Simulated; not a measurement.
**ZnIn2Te4: a trial structure relaxed**

Where does ZnIn2Te4 go from the start given, structure reported for this formula (I-4, No. 82)?

The COD entry's cell or inner coordinates are ideal or old and differ from later refinements, so a difference from it is no clean test against experiment.

Method: DFT PBE, scalar-relativistic, plane waves, PAW.

### Step 1. The system as given

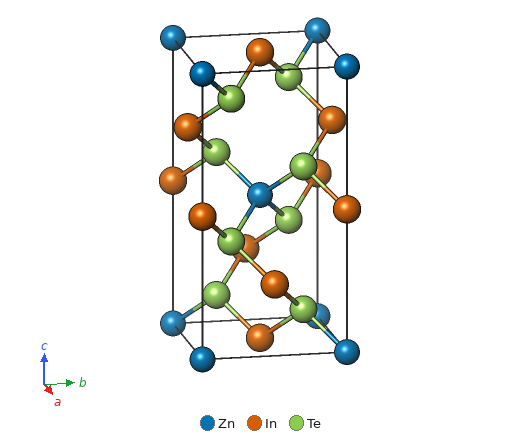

Start, viewed slightly off an axis; zinc blue, indium orange, tellurium green. Atoms on the faces are drawn again on the opposite ones. The cell drawn here is the conventional one.

Structure file:

```cif
data_structure
_symmetry_space_group_name_H-M 'I-4'
_symmetry_Int_Tables_number 82
_cell_length_a 6.1220
_cell_length_b 6.1220
_cell_length_c 12.2400
_cell_angle_alpha 90.000
_cell_angle_beta 90.000
_cell_angle_gamma 90.000
_cell_volume 458.74
loop_
_atom_site_label
_atom_site_type_symbol
_atom_site_symmetry_multiplicity
_atom_site_Wyckoff_symbol
_atom_site_fract_x
_atom_site_fract_y
_atom_site_fract_z
_atom_site_occupancy
Zn1 Zn 2 a 0.00000 0.00000 0.00000 1
In1 In 2 b 0.50000 0.50000 0.00000 1
In2 In 2 c 0.00000 0.50000 0.25000 1
Te1 Te 8 g 0.25000 0.25000 0.12500 1
```

### Step 2. Probe: one point at the start

File input.yaml:

```yaml
crystal:
  lattice:
    - [-3.061, 3.061, 6.12]
    - [3.061, -3.061, 6.12]
    - [3.061, 3.061, -6.12]
  atoms:
    - { symbol: Zn, position: [0.0, 0.0, 0.0] }
    - { symbol: In, position: [0.5, 0.5, 0.0] }
    - { symbol: In, position: [0.75, 0.25, 0.5] }
    - { symbol: Te, position: [0.375, 0.375, 0.5] }
    - { symbol: Te, position: [0.625, 0.125, 0.0] }
    - { symbol: Te, position: [0.875, 0.875, 0.5] }
    - { symbol: Te, position: [0.125, 0.625, 0.0] }
basis:
  ecutwfc: 420
kpoints:
  mp_grid: { grid: [4, 4, 4] }
hamiltonian:
  xc: pbe
scf:
  occupations: { method: gaussian, width: 0.1 }
  lower_state_search: "off"
output:
  forces: true
  stress: true
  eigenvalues: true
```

Started as:

```
$ dft run input.yaml --threads 1 --pin off --max-ram 2560MiB --backend cpu --events-out ev --progress --plain --runs-dir out
```

Standard output, cut to the lines that bear on the results:

```text
[...]
SCF converged after 7 iterations
Free energy (F): -42436.033146 eV
[...]
E sigma→0 (E₀):  -42436.033146 eV
Fermi energy:    7.674463 eV
[...]
--- Forces (eV/Å), atoms counted from 1 ---
  atom   1  Zn     0.00000000     0.00000000    -0.00000000
  atom   2  In     0.00000000     0.00000000    -0.00000000
  atom   3  In    -0.00000000    -0.00000000     0.00000000
  atom   4  Te     0.26779728    -1.77665105     0.33846288
  atom   5  Te    -1.77665105    -0.26779728    -0.33846288
  atom   6  Te    -0.26779728     1.77665105     0.33846288
  atom   7  Te     1.77665105     0.26779728    -0.33846288
[...]
--- Stress (GPa, compression-positive) ---
        7.834845      -0.000000      -0.000000
        0.000000       7.834845       0.000000
       -0.000000       0.000000       7.640433
  P = ⅓ Tr σ = 7.7700 GPa (77.700 kbar)
--- Band table (eV; the first three rows and the last of 14) ---
[...]
```

Run time: 19 s. Hardware: 1 thread of Arm Neoverse V2, shared host; peak memory 0.53 GiB.

Read-out: pressure 7.8 GPa, largest force 1.83 eV/Å, gap on this mesh 1.26 eV. Stress or forces are large, so a loose relaxation on a coarse mesh comes first.

[end of part 1 of 3]
